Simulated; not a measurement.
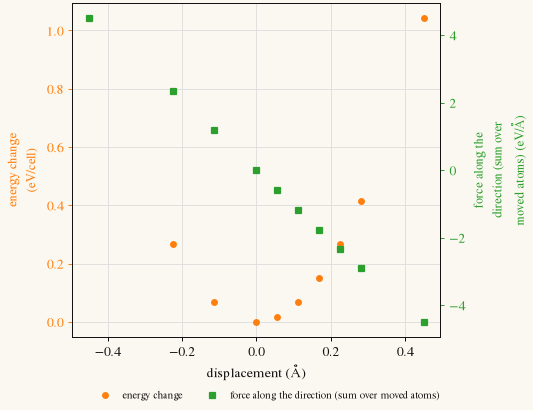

The picture above shows the energy change and force along the direction (sum over moved atoms) against displacement for Ta, space group Im-3m (No. 229).

The given structure:
```
CELL_PARAMETERS angstrom
-3.30256 -3.30256 3.30256
-3.30256 3.30256 -3.30256
3.30256 -3.30256 -3.30256
ATOMIC_POSITIONS crystal
Ta 0.50000 0.50000 0.50000
Ta 0.00000 0.50000 0.50000
Ta 0.50000 0.00000 0.50000
Ta 0.00000 0.00000 0.50000
Ta 0.50000 0.50000 0.00000
Ta 0.00000 0.50000 0.00000
Ta 0.50000 0.00000 0.00000
Ta 0.00000 0.00000 0.00000
```

Method: one atom of a crystal moved along a line, all else fixed, by plane-wave density functional theory with PAW datasets, free energies less that of the undisturbed cell; scalar-relativistic. Level: PBE, no spin polarisation.

- wave cutoff: 420 eV
- k mesh: 10×10×10
- occupations: Gaussian
- smearing width: 0.15 eV
- k shift: (0, 0, 0) (mesh steps)
- start: as given
- moved atom: 1
- direction: (0, 0, 1) (Cartesian unit vector)

The points at displacement −0.3375, −0.1125, 0.225 and 0.45 follow from computed ones by symmetry.

The points at displacement −0.3375 Å, 0.3375 Å and 0.3938 Å are left out of the plot. What values does the calculation give there?

```json
{"displacement (Å)": "-0.3375", "energy change (eV/cell)": "0.59", "force along the direction (sum over moved atoms) (eV/Å)": "3.46"}
{"displacement (Å)": "0.3375", "energy change (eV/cell)": "0.59", "force along the direction (sum over moved atoms) (eV/Å)": "-3.46"}
{"displacement (Å)": "0.3938", "energy change (eV/cell)": "0.80", "force along the direction (sum over moved atoms) (eV/Å)": "-3.98"}
```

Caveats: reference crystal is not relaxed.

Time and hardware: 9 of the runs behind this (PBE single point; inputs of 8 atoms) needed 13 to 39 s of wall time each (median 28 s), on 2 threads of Intel Xeon Platinum 8259CL (Skylake/Cascade Lake). Launch command: `dft run input.yaml --threads 2 --pin off --max-ram 5120MiB --backend cpu --events-out ev --progress --plain --runs-dir out`. The hosts were shared, and the program was a development build.
